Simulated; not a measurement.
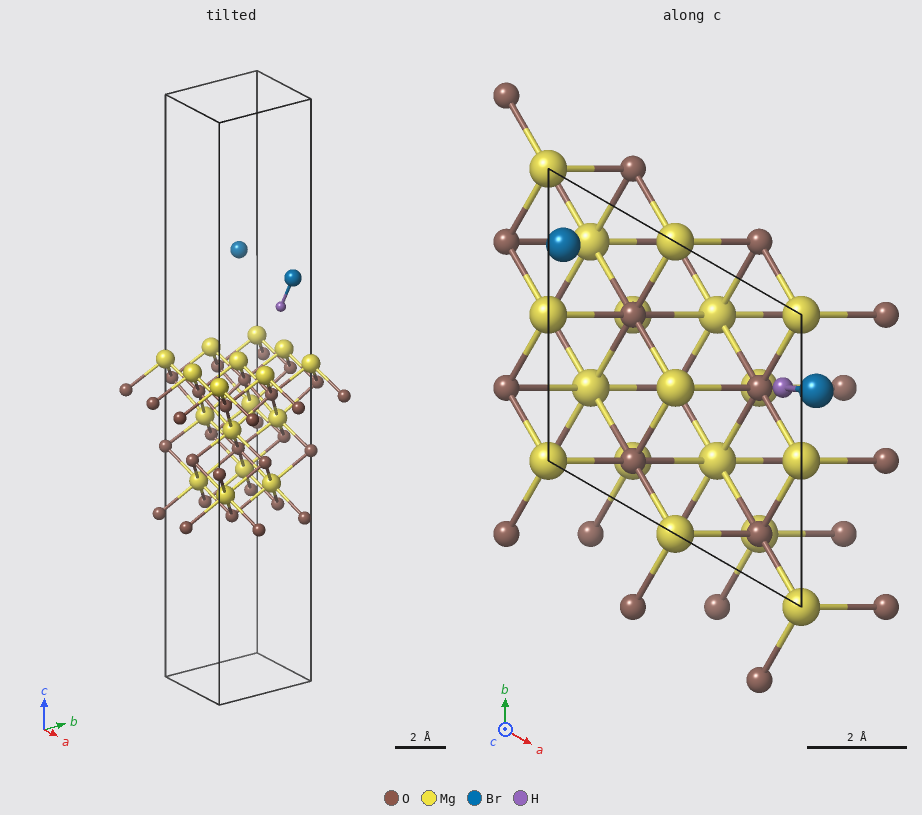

View slightly off an axis and along the c axis, drawn as a ball-and-stick model. The simulation cell is drawn as a box. A few atoms beyond the faces are included. Cell: a = 5.951 Å, b = 5.951 Å, c = 24.073 Å, α = 90.00°, β = 90.00°, γ = 120.00°.

In words:

The stoichiometry is Mg12HBrO12. The cell comprises 1 formula unit: 12 Mg, 1 H, 1 Br, 12 O. Each Br atom is coordinated by one H at about 1.5 Å. Around each H lies one Br at about 1.5 Å.

It derives from a structure based on an entry of the Crystallography Open Database, from which, or from its relaxed cell, a slab was cut and an adsorbate added. The atoms were relaxed in a fixed cell with DFT PBE+D3(BJ), scalar-relativistic, plane waves, PAW, but for twelve held in place.

Some atoms or directions were held in place while the rest relaxed, and force components of up to 2.7 eV/Å remain.

Run time: the PBE+D3(BJ) relaxation behind this (26 atoms in its input) took 6.4 min on 4 threads of Arm Neoverse V1, with a peak memory of 2 GiB. The host was shared, and the program was a development build.
